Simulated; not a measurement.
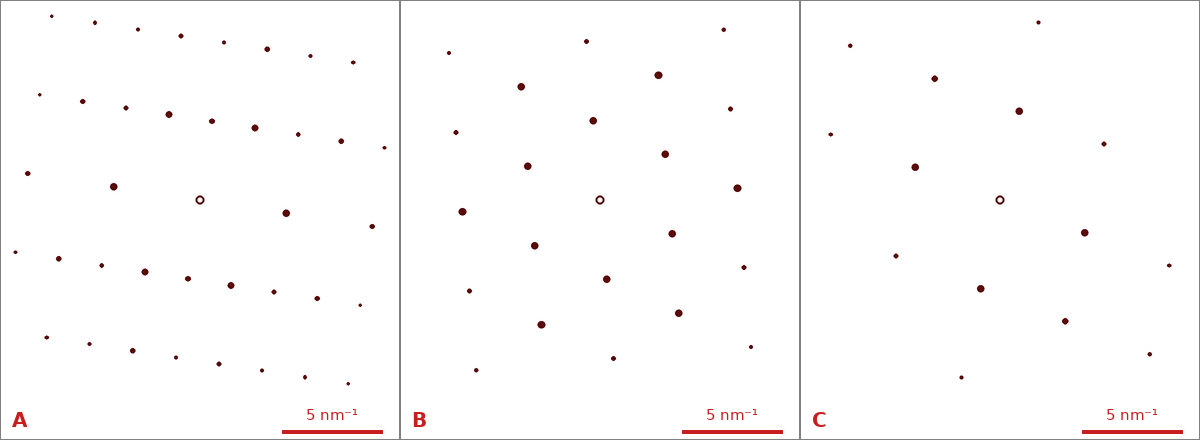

The patterns are kinematic simulations for 120 kV electrons (no multiple scattering; isotropic B = 0.5 Å²).

All three come from Ti, space group P6_3/mmc (No. 194), a = 2.90 Å, c = 4.59 Å (hexagonal axes). Structure: the geometry relaxed with DFT PBEsol, scalar-relativistic, plane waves, PAW.

> Assign the zone axes [001], [100], [211] to A, B and C.

A is [100]: rectangular net of 0 0 1 (itself extinct) at d = 4.59 Å and 0 1 0 at d = 2.51 Å, at 90.0°. B is [001]: hexagonal net of 1 -1 0 at d = 2.51 Å and 1 0 0 at d = 2.51 Å, at 60.0°. C is [211]: centred rectangular net of 0 1 -1 at d = 2.20 Å and -1 1 1 at d = 2.20 Å, at 81.1°.

Timing: the PBEsol cell relaxation behind this (2 atoms in its input) took 27 s of wall time on one thread (processor not recorded). The program was a development build.
